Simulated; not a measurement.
**ZrSe2: a changed input and its effect**

System: ZrSe2 (P-3m1, 3 atoms in the cell).
Method of run 1: DFT, r2SCAN, PAW with the program's default frozen-core files, scalar-relativistic; levels at fixed fractional wave vectors of a strained or displaced cell, no spin polarisation.

The structure derives from an entry of the Crystallography Open Database. Text and figures count atoms from 1; the logs count them from 0 in places.

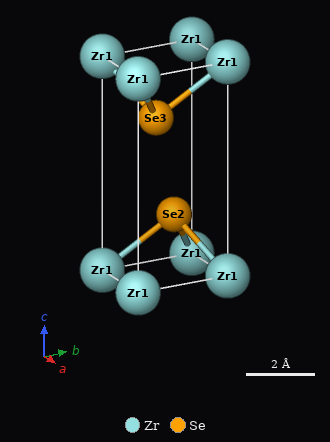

Figure 1. The input geometry (ball-and-stick view of the cell of the calculation, seen slightly off an axis; atoms are numbered from 1 in the order of the input).

**Input file, run 1**
```yaml
crystal:
  lattice:
    - [3.80933780941, 0.0, 0.0]
    - [-1.90466890471, 3.29898331455, 0.0]
    - [0.0, 0.0, 6.41671548048]
  atoms:
    - { symbol: Zr, position: [0.0, 0.0, 0.0] }
    - { symbol: Se, position: [0.333333333333, 0.666666666667, 0.243444775655] }
    - { symbol: Se, position: [0.666666666667, 0.333333333333, 0.756555224345] }
kpoints:
  mp_grid: { grid: [6, 6, 4] }
scf:
  occupations: { method: fixed }
  convergence: { dr2_threshold: 1.0e-10 }
hamiltonian:
  xc: r2scan
  pseudopotentials: { kind: paw }
output:
  forces: true
  stress: true
  eigenstates:
    kpoints:
      - [0.0, 0.0, 0.0]
      - [0.5, -0.5, 0.5]
      - [0.0, 0.5, 0.5]
      - [0.5, 0.0, -0.5]
      - [0.0, 0.0, 0.5]
      - [-0.5, 0.0, 0.0]
      - [-0.5, 0.5, 0.0]
      - [0.0, -0.5, 0.0]
  eigenvalues: true
```

Launched with:
```bash
dft run input.yaml --threads 1 --pin off --max-ram 3072MiB --backend cpu --events-out ev --progress --plain --runs-dir out
```

Hardware: 1 thread of Arm Neoverse V1, 24 GiB of memory available, shared host.

**Output, shortened to warnings, some set-up lines, iterations and results (run 1)**
```
Basis set: ecut = 500 eV, 2033 PW (Γ), exchange–correlation on 120×120×192 points (64 copies of the dense FFT grid, shifted against one another)
Symmetry: 12 space group operations
k-points: 24 of 144
Initial density: superposition of atomic densities (neutral atoms: chi_scale 0, normalization atom), corrected by the library's trained network
[...]
SCF iter   1: F=—  HF=-15156.022600 eV  |F-HF|=—  |Δ(HF+E_count)|=         —  Δρ=1.02e-2  dr2=2.52e-1  dr2_τ=2.32e-2  ethr=1.77e-3  ⟨swp⟩=4.3  Hψ=2137  notcnv=0  defer=50
SCF iter   2: F=—  HF=-15156.004667 eV  |F-HF|=—  |Δ(HF+E_count)|=   1.79e-2  Δρ=3.01e-3  dr2=6.89e-3  dr2_τ=4.96e-3  ethr=5.73e-4  ⟨swp⟩=2.4  Hψ=1011  notcnv=0  defer=68
SCF iter   3: F=—  HF=-15156.006691 eV  |F-HF|=—  |Δ(HF+E_count)|=   2.02e-3  Δρ=1.62e-3  dr2=1.59e-3  dr2_τ=9.20e-5  ethr=1.57e-5  ⟨swp⟩=2.0  Hψ=1203  notcnv=0  defer=69
SCF iter   4: F=—  HF=-15156.007212 eV  |F-HF|=—  |Δ(HF+E_count)|=   5.21e-4  Δρ=5.08e-4  dr2=1.51e-4  dr2_τ=8.36e-6  ethr=3.62e-6  ⟨swp⟩=2.1  Hψ=859  notcnv=0  defer=69
SCF iter   5: F=—  HF=-15156.007276 eV  |F-HF|=—  |Δ(HF+E_count)|=   6.37e-5  Δρ=1.06e-4  dr2=1.23e-5  dr2_τ=6.26e-7  ethr=3.43e-7  ⟨swp⟩=3.0  Hψ=1197  notcnv=0  defer=39
SCF iter   6: F=—  HF=-15156.007281 eV  |F-HF|=—  |Δ(HF+E_count)|=   5.45e-6  Δρ=2.49e-5  dr2=4.83e-7  dr2_τ=3.38e-8  ethr=2.80e-8  ⟨swp⟩=2.0  Hψ=815  notcnv=0  defer=24
SCF iter   7: F=—  HF=-15156.007283 eV  |F-HF|=—  |Δ(HF+E_count)|=   1.22e-6  Δρ=4.60e-6  dr2=4.74e-8  dr2_τ=2.45e-9  ethr=1.10e-9  ⟨swp⟩=2.3  Hψ=1121  notcnv=0  defer=24
SCF iter   8: F=—  HF=-15156.007283 eV  |F-HF|=—  |Δ(HF+E_count)|=   1.05e-8  Δρ=1.12e-6  dr2=1.09e-9  dr2_τ=2.88e-11  ethr=1.08e-10  ⟨swp⟩=2.2  Hψ=925  notcnv=0  defer=24
SCF iter   9: F=-15156.007283 eV  HF=-15156.007283 eV  |F-HF|=1.82e-11  |Δ(HF+E_count)|=   1.08e-9  Δρ=2.41e-7  dr2=6.20e-11  dr2_τ=1.80e-12  ethr=1.00e-12  ⟨swp⟩=10.2  …
SCF 1 converged in 9 iterations: F = -15156.007283 eV  dr2 = 6.20e-11
NSCF: frozen V_eff on 8 k-points
SCF converged after 9 iterations
Free energy (F): -15156.007283 eV
Harris-Foulkes:  -15156.007283 eV  (|F-HF|=1.82e-11)
Internal energy: -15156.007283 eV  (E = F + TS)
E sigma→0 (E₀):  -15156.007283 eV
Fermi energy:    7.798625 eV
--- Per-component energies (eV) ---
  E_band       = -959.179374
  E_kinetic    = 569.363285
  E_local      = -6108.940644  (includes V_loc(G=0)·N_el)
  E_nonlocal   = -1114.171129
  E_hartree    = 2880.114929
  E_xc         = -353.477774
  E_vxc        = -423.654133  (∫ρ·V_xc dr)
  E_paw        = -6819.429077  (= ΣΔE_a)
  E_vpaw       = 335.339391  (= ΣTr[D̂ρ^β])
  E_aug_tail   = -0.000408  (compensation charges beyond the density's cutoff)
  E_vtau       = 22.654339  (kinetic-family band-sum trace: ∫τ·v_τ [+ j·A + Jᵃ·Aᵃ] dr)
  E_ewald      = -4205.772184
  E_core_change = -3.694282  (= ΣΔE_core)
  E_smearing   = -0.000000  (= −TS)
  E_closure    = -0.000000  (closes the sum)
  Σ components = -15156.007283   (vs F -15156.007283, Δ=0.00e0)
--- Forces (eV/Å), atoms counted from 1 ---
  atom   1  Zr     0.00000000     0.00000000     0.00000000
  atom   2  Se    -0.00000000    -0.00000000    -0.00915192
  atom   3  Se     0.00000000     0.00000000     0.00915192
  max |Σ_I F_I| component: 2.31e-18 eV/Å
--- Stress (GPa, compression-positive) ---
        0.157215       0.000000       0.000000
        0.000000       0.157215       0.000000
        0.000000       0.000000      -0.059217
  P = ⅓ Tr σ = 0.0851 GPa (0.851 kbar)
```

For run 2 the input was changed thus:
```diff
-    - [3.80933780941, 0.0, 0.0]
-    - [-1.90466890471, 3.29898331455, 0.0]
-    - [0.0, 0.0, 6.41671548048]
+    - [3.82838449846, 0.0, 0.0]
+    - [-1.91419224923, 3.31547823112, 0.0]
+    - [0.0, 0.0, 6.39916852404]
-    - { symbol: Se, position: [0.333333333333, 0.666666666667, 0.243444775655] }
-    - { symbol: Se, position: [0.666666666667, 0.333333333333, 0.756555224345] }
+    - { symbol: Se, position: [0.333333333333, 0.666666666667, 0.242641574712] }
+    - { symbol: Se, position: [0.666666666667, 0.333333333333, 0.757358425288] }
```

Predict how the results change.

With the same functional and potentials, run 2 lies 0.24 meV per atom higher. The gap on the mesh goes from 0.75 to 0.82 eV. The pressure goes from 0.09 to −0.31 GPa. The volume per atom goes from 26.88 to 27.07 Å³. The number of SCF iterations is the same. The plane waves at Γ go from 2033 to 2045.

**Output, shortened to warnings, some set-up lines, iterations and results (run 2)**
```
Basis set: ecut = 500 eV, 2045 PW (Γ), exchange–correlation on 120×120×192 points (64 copies of the dense FFT grid, shifted against one another)
Symmetry: 12 space group operations
k-points: 24 of 144
Initial density: superposition of atomic densities (neutral atoms: chi_scale 0, normalization atom), corrected by the library's trained network
[...]
SCF iter   1: F=—  HF=-15156.022040 eV  |F-HF|=—  |Δ(HF+E_count)|=         —  Δρ=1.01e-2  dr2=2.47e-1  dr2_τ=2.31e-2  ethr=1.77e-3  ⟨swp⟩=4.0  Hψ=2120  notcnv=0  defer=53
SCF iter   2: F=—  HF=-15156.004027 eV  |F-HF|=—  |Δ(HF+E_count)|=   1.80e-2  Δρ=2.99e-3  dr2=6.91e-3  dr2_τ=4.90e-3  ethr=5.61e-4  ⟨swp⟩=2.4  Hψ=996  notcnv=0  defer=68
SCF iter   3: F=—  HF=-15156.005977 eV  |F-HF|=—  |Δ(HF+E_count)|=   1.95e-3  Δρ=1.60e-3  dr2=1.58e-3  dr2_τ=9.19e-5  ethr=1.57e-5  ⟨swp⟩=2.0  Hψ=1203  notcnv=0  defer=69
SCF iter   4: F=—  HF=-15156.006493 eV  |F-HF|=—  |Δ(HF+E_count)|=   5.16e-4  Δρ=5.12e-4  dr2=1.55e-4  dr2_τ=8.49e-6  ethr=3.58e-6  ⟨swp⟩=2.2  Hψ=914  notcnv=0  defer=69
SCF iter   5: F=—  HF=-15156.006558 eV  |F-HF|=—  |Δ(HF+E_count)|=   6.48e-5  Δρ=1.06e-4  dr2=1.26e-5  dr2_τ=6.33e-7  ethr=3.53e-7  ⟨swp⟩=3.0  Hψ=1188  notcnv=0  defer=45
SCF iter   6: F=—  HF=-15156.006564 eV  |F-HF|=—  |Δ(HF+E_count)|=   6.26e-6  Δρ=2.52e-5  dr2=5.13e-7  dr2_τ=3.26e-8  ethr=2.87e-8  ⟨swp⟩=2.0  Hψ=816  notcnv=0  defer=24
SCF iter   7: F=—  HF=-15156.006564 eV  |F-HF|=—  |Δ(HF+E_count)|=   8.60e-8  Δρ=4.69e-6  dr2=5.08e-8  dr2_τ=2.38e-9  ethr=1.17e-9  ⟨swp⟩=3.0  Hψ=1153  notcnv=0  defer=24
SCF iter   8: F=—  HF=-15156.006564 eV  |F-HF|=—  |Δ(HF+E_count)|=   9.97e-9  Δρ=1.10e-6  dr2=1.05e-9  dr2_τ=2.80e-11  ethr=1.15e-10  ⟨swp⟩=2.4  Hψ=943  notcnv=0  defer=24
SCF iter   9: F=-15156.006564 eV  HF=-15156.006564 eV  |F-HF|=2.18e-11  |Δ(HF+E_count)|=   1.10e-9  Δρ=2.29e-7  dr2=5.84e-11  dr2_τ=1.65e-12  ethr=1.00e-12  ⟨swp⟩=10.2  …
SCF 1 converged in 9 iterations: F = -15156.006564 eV  dr2 = 5.84e-11
NSCF: frozen V_eff on 8 k-points
SCF converged after 9 iterations
Free energy (F): -15156.006564 eV
Harris-Foulkes:  -15156.006564 eV  (|F-HF|=2.18e-11)
Internal energy: -15156.006564 eV  (E = F + TS)
E sigma→0 (E₀):  -15156.006564 eV
Fermi energy:    7.673582 eV
--- Per-component energies (eV) ---
  E_band       = -963.229348
  E_kinetic    = 569.027428
  E_local      = -6129.580884  (includes V_loc(G=0)·N_el)
  E_nonlocal   = -1114.174885
  E_hartree    = 2888.500568
  E_xc         = -353.348002
  E_vxc        = -423.475404  (∫ρ·V_xc dr)
  E_paw        = -6819.433680  (= ΣΔE_a)
  E_vpaw       = 335.319674  (= ΣTr[D̂ρ^β])
  E_aug_tail   = -0.000406  (compensation charges beyond the density's cutoff)
  E_vtau       = 22.653954  (kinetic-family band-sum trace: ∫τ·v_τ [+ j·A + Jᵃ·Aᵃ] dr)
  E_ewald      = -4193.302421
  E_core_change = -3.694282  (= ΣΔE_core)
  E_smearing   = -0.000000  (= −TS)
  E_closure    = 0.000000  (closes the sum)
  Σ components = -15156.006564   (vs F -15156.006564, Δ=0.00e0)
--- Forces (eV/Å), atoms counted from 1 ---
  atom   1  Zr     0.00000000     0.00000000     0.00000000
  atom   2  Se     0.00000000    -0.00000000    -0.00019941
  atom   3  Se     0.00000000     0.00000000     0.00019941
  max |Σ_I F_I| component: 4.63e-18 eV/Å
--- Stress (GPa, compression-positive) ---
       -0.468411       0.000000       0.000000
        0.000000      -0.468411       0.000000
        0.000000       0.000000       0.003031
  P = ⅓ Tr σ = -0.3113 GPa (-3.113 kbar)
```

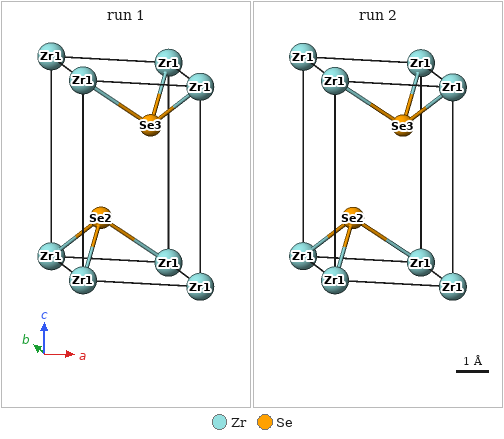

Figure 2. The two input geometries at one scale (ball-and-stick view of the cell of the calculation, seen slightly off an axis). The largest moves relative to the cell, 0.005 Å, are those of Se2 and Se3. Zr stays in place. (The mean shift of all atoms is removed.) Cell: a = b 3.809 → 3.828 Å (+0.5 %), c 6.417 → 6.399 Å (−0.3 %). Volume +0.7 %.

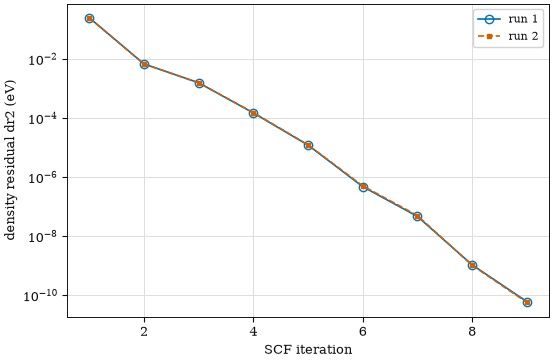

Figure 3. Convergence of the two runs: density residual dr2 against the SCF iteration. Run 1 takes 9 iterations in all, and run 2 takes 9.

**The two runs side by side**

```tsv
quantity	run 1	run 2
outcome	converged	converged
free energy per atom (eV)	−5052.0024	−5052.0022
gap on the mesh (eV)	0.75	0.82
pressure (GPa)	0.09	−0.31
volume per atom (Å³)	26.88	27.07
largest force (eV/Å)	0.009	0.000
SCF iterations	9	9
irreducible k-points	24	24
plane waves at Γ	2033	2045
wall time (shared host)	11 s	11 s
```
